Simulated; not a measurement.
System: Fe₂Ni, space group Fd-3m (No. 227).

The given structure:
```xyz
6
Lattice="0.0000 3.2641 3.2641 3.2641 0.0000 3.2641 3.2641 3.2641 0.0000" Properties=species:S:1:pos:R:3 pbc="T T T"
Fe    2.4481    2.4481    0.8160
Fe    2.4481    0.8160    2.4481
Fe    0.8160    2.4481    2.4481
Fe    0.8160    0.8160    0.8160
Ni    4.8962    4.8962    4.8962
Ni    3.2641    3.2641    3.2641
```

Computed with an electronic-structure code: several magnetic starts of one crystal ranked with cell and atoms relaxed in each order, signs over the magnetic atoms (u up, d down); plane-wave DFT of a periodic cell. Level: PBE.

- cell charge: 0 e
- exact exchange fraction: 0
- potentials: PAW default
- wave cutoff: 420 eV
- k mesh: 10x10x10
- occupation rule: Gaussian
- occupation width: 0.1 eV

Predict the energy above the lowest of each magnetic start. The cases: non-magnetic; ferromagnetic.

Among these starts the lowest is ferromagnetic; non-magnetic is 308 meV/atom higher.

| magnetic start | energy above the lowest (meV/atom) | largest site moment (μB) | final order |
| --- | --- | --- | --- |
| non-magnetic | 308 | 0.000 | non-magnetic |
| ferromagnetic | 0 | 2.088 | ferromagnetic |

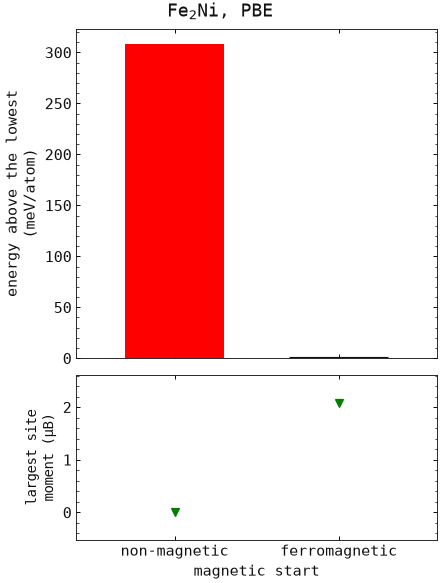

Run times: of two timed runs behind this (PBE cell relaxation; inputs of 6 atoms), the shorter took 78 s of wall time and the longer 3.2 min, on one thread of Arm Neoverse V1. Launch command: `dft run input.yaml --threads 1 --pin off --max-ram 2560MiB --backend cpu --events-out ev --progress --plain --runs-dir out`. The hosts were shared with other jobs. The program was a development build.
